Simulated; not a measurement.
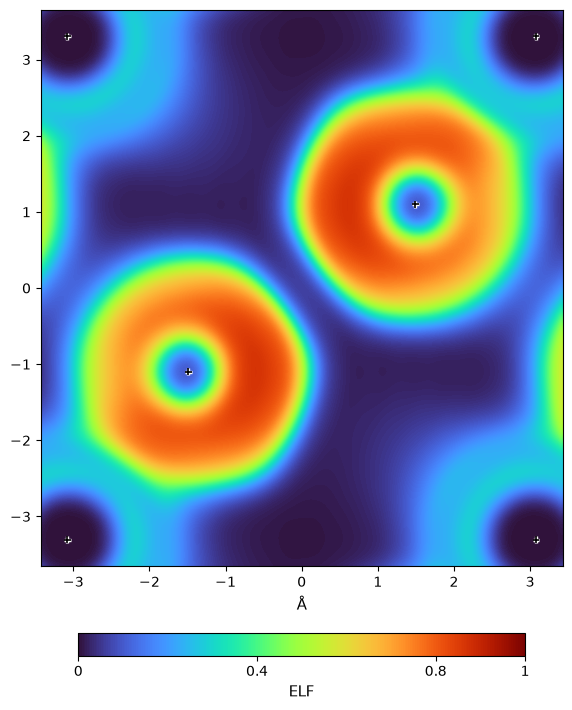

The ELF on a plane through atoms (crosses mark nuclei in the plane).

Level of theory: DFT PBEsol, scalar-relativistic, plane waves, PAW.

Candidates:
A. SnSe2, a = 3.82 Å, b = 3.82 Å, c = 6.15 Å, α = 90.00°, β = 90.00°, γ = 120.00°. Space group P-3m1; a cell that goes back to a database of computed crystals (as listed there, or changed since), not necessarily the ambient phase.
B. TaN, a = 5.02 Å, b = 5.02 Å, c = 2.85 Å, α = 90.00°, β = 90.00°, γ = 120.00°. Space group P-62m; changed on purpose from its base cell (strain -0.030 along x and y, -0.015 along z, atoms carried along); not relaxed (largest force 0.5 eV/Å); computed pressure about 30 GPa in this cell.
C. GaAs, a = 5.66 Å, b = 5.66 Å, c = 5.66 Å, α = 90.00°, β = 90.00°, γ = 90.00°. Space group F-43m.

Question: Which system is this?

Answer: Candidate A: SnSe2 on the (110) plane of the conventional cell, which holds Sn and Se. Sn–Se (2.72 Å): the ELF is about 0.60 at the midpoint.

Wall-clock times: PBEsol single point (6 atoms), 26 s on 2 threads; PBEsol cell relaxation (2 runs, 2 to 3 atoms), 1.8 to 85 s each on 1 to 4 threads. They ran on various AMD EPYC, Arm Neoverse and Intel Xeon processors. Each time covers all that its run computed. The hosts were shared, and the program was a development build.
